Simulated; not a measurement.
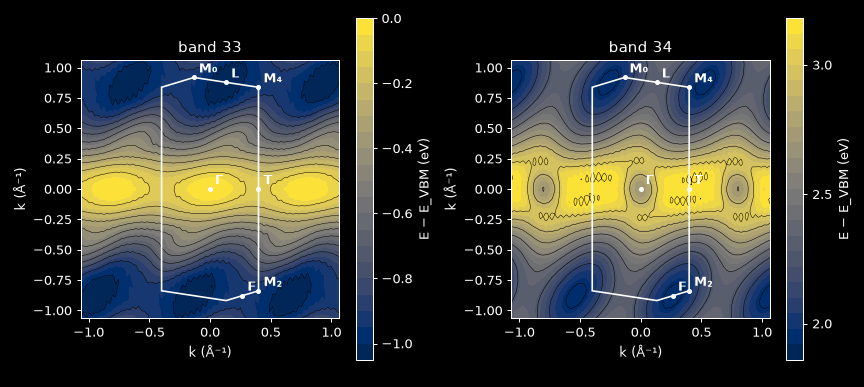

Two bands of RbLuSe$_{2}$ (R-3m) over the plane through Γ, T and L: the highest mostly filled and the lowest mostly empty one.

The calculation used an electronic-structure code, DFT PBE, scalar-relativistic, plane waves, PAW; levels and slopes on a dense k mesh at the converged density. No spin polarisation. The levels come from a k mesh of 18×18×18 points. Unrelaxed database geometry.

> Give both levels and their distance at the named points.

```tsv
point	lower band (eV)	upper band (eV)	distance (eV)
Γ	0.00	2.68	2.68
T	−0.11	3.11	3.23
L	−1.02	2.32	3.34
F	−0.91	1.91	2.82
```

> Where are the band edges of the whole zone?

The valence band has one maximum at Γ, two bands meeting there, with masses of 0.17 and 0.70 mₑ along x, 0.17 and 0.70 mₑ along y and 2.19 mₑ along z; the conduction band has three equivalent minima at F, principal masses 0.26, 0.51 and 1.82 mₑ. The gap is indirect, 1.91 eV at this level of theory, which underestimates gaps and can reorder valleys that lie close.

Spin-orbit coupling, left out here, can change the gap, its kind, the place of the band edges and the masses, since the compound holds Rb, Lu and Se.

The run behind this (4 atoms in its input) took 2.5 min of wall time on one thread of Arm Neoverse V2, with a peak memory of 1.3 GiB. The command was `dft run input.yaml --threads 1 --pin off --max-ram 3072MiB --backend cpu --events-out ev --progress --plain --runs-dir out`. The host was shared, so the time is rough. The program was a development build.
